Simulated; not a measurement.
FeSi2: several calculations on one system

**1. Vibrations**

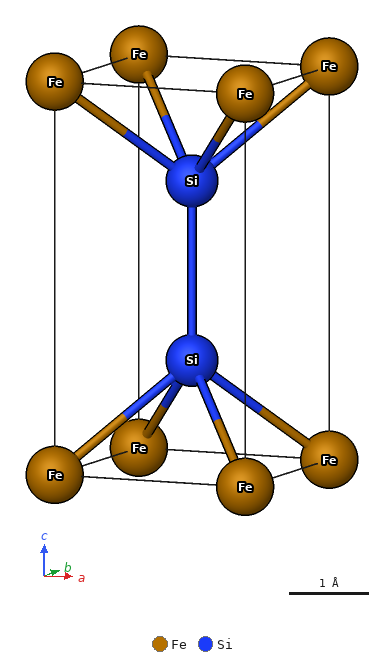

Phonons of crystalline FeSi2 at 0.98 times its rest volume, space group P4/mmm (No. 123), at the zone centre. A ball-and-stick model of the cell of the calculation, seen slightly off an axis.

Method: DFT LDA, scalar-relativistic, plane waves, PAW.

Input
```yaml
crystal:
  lattice:
    - [2.6415878168, 0.0, 0.0]
    - [0.0, 2.6415878168, 0.0]
    - [0.0, 0.0, 5.0413676105]
  atoms:
    - { symbol: Fe, position: [0.0, 0.0, 0.0] }
    - { symbol: Si, position: [0.5, 0.5, 0.2717544691] }
    - { symbol: Si, position: [0.5, 0.5, 0.7282455309] }
basis:
  ecutwfc: 420
kpoints:
  mp_grid: { grid: [16, 16, 8] }
hamiltonian:
  xc: lda
scf:
  occupations: { method: fermi_dirac, width: 0.15 }
output:
  eigenvalues: true
phonons:
  method: dfpt
  eigenvectors: true
```

Command:
```bash
dft run input.yaml --threads 1 --pin off --max-ram 3072MiB --backend cpu --events-out ev --progress --plain --runs-dir out
```

The frequencies depend somewhat on the k-mesh and the smearing.

Q: Which optical modes does it have, at what frequencies, and is it stable there?

A: The calculation's cell holds 3 atoms, so there are 6 optical modes, in 4 levels. The optical modes span E_g + E_u + A₂u + A₁g. No level is unstable.

```tsv
level	symmetry	frequency (cm⁻¹)	activity
1	E_g	238	Raman-active
2	E_u	308	infrared-active
3	A₂u	379	infrared-active
4	A₁g	577	Raman-active
```

In this calculation the crystal has no gap, so free carriers would screen its infrared response.

The displacement patterns (one member of each degenerate set):

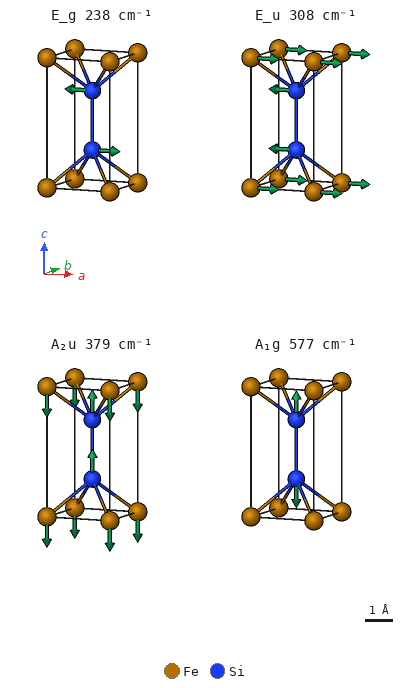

Limits of the set-up: an element that often carries a moment was run without spin polarisation.

**2. Vibrations**

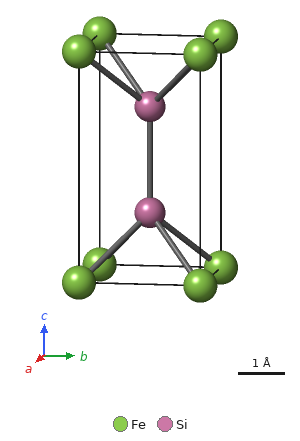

Phonons of solid FeSi₂ at 1.02 times its rest volume, space group P4/mmm (No. 123), at the zone centre. Style: ball-and-stick. Shown: the cell of the calculation, from a free direction.

Computed with an electronic-structure code, DFT LDA, scalar-relativistic, plane waves, PAW. Set-up: plane-wave cutoff 420 eV; k-point mesh 16 × 16 × 8; occupations fermi dirac; smearing width 0.15 eV; no spin polarisation.

The frequencies depend somewhat on the k-mesh and the smearing.

Question: List the optical modes.

Answer: The calculation's cell holds 3 atoms, so there are 6 optical modes, in 4 levels. The optical modes span E_g + E_u + A₂u + A₁g. No level is unstable.

```tsv
level	symmetry	frequency (cm⁻¹)	activity
1	E_g	228	Raman-active
2	E_u	285	infrared-active
3	A₂u	357	infrared-active
4	A₁g	543	Raman-active
```

In this calculation the crystal has no gap, so free carriers would screen its infrared response.

The displacement patterns (one member of each degenerate set):

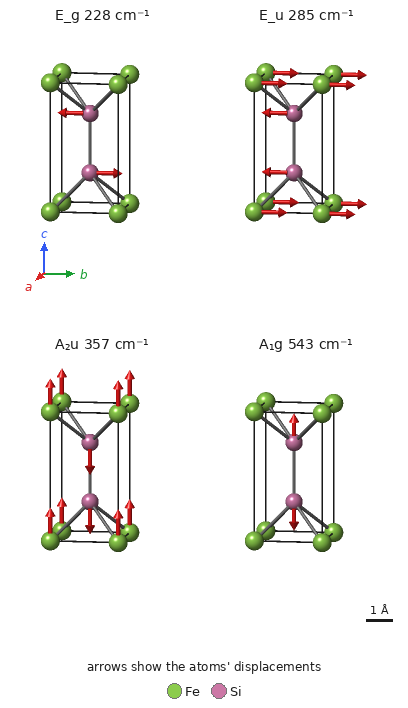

Limits of the set-up: an element that often carries a moment was run without spin polarisation.

**3. One mode**

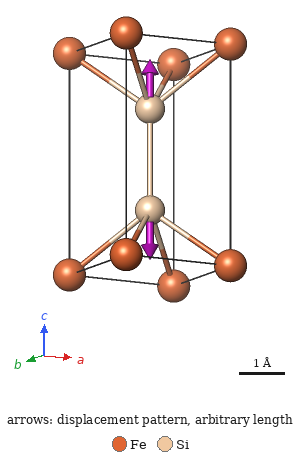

One vibrational mode of solid FeSi₂ at the zone centre. The purple arrows give the relative displacements of the atoms. The picture is a ball-and-stick view of the cell of the calculation, seen from a free direction.

All numbers below come from DFT LDA, scalar-relativistic, plane waves, PAW. Settings: plane-wave cutoff 420 eV; k-point mesh 16 × 16 × 8; occupations fermi dirac; smearing width 0.15 eV; no spin polarisation.

The frequencies depend somewhat on the k-mesh and the smearing.

### Describe the mode and give its frequency.

This is the A₁g mode at 560 cm⁻¹, the highest optical level, Raman-active by symmetry. The Fe atoms stay at rest; all motion is along c; atoms of one kind move against one another, with no net shift of their sublattice; it stretches short Si–Si bonds (2.32 Å).

Limits of the set-up: an element that often carries a moment was run without spin polarisation.

Cost: 3 timed runs behind this (LDA phonon) needed 1.8 to 2 min of wall time each, on one thread of Arm Neoverse V1. The hosts were shared, and the program was a development build.
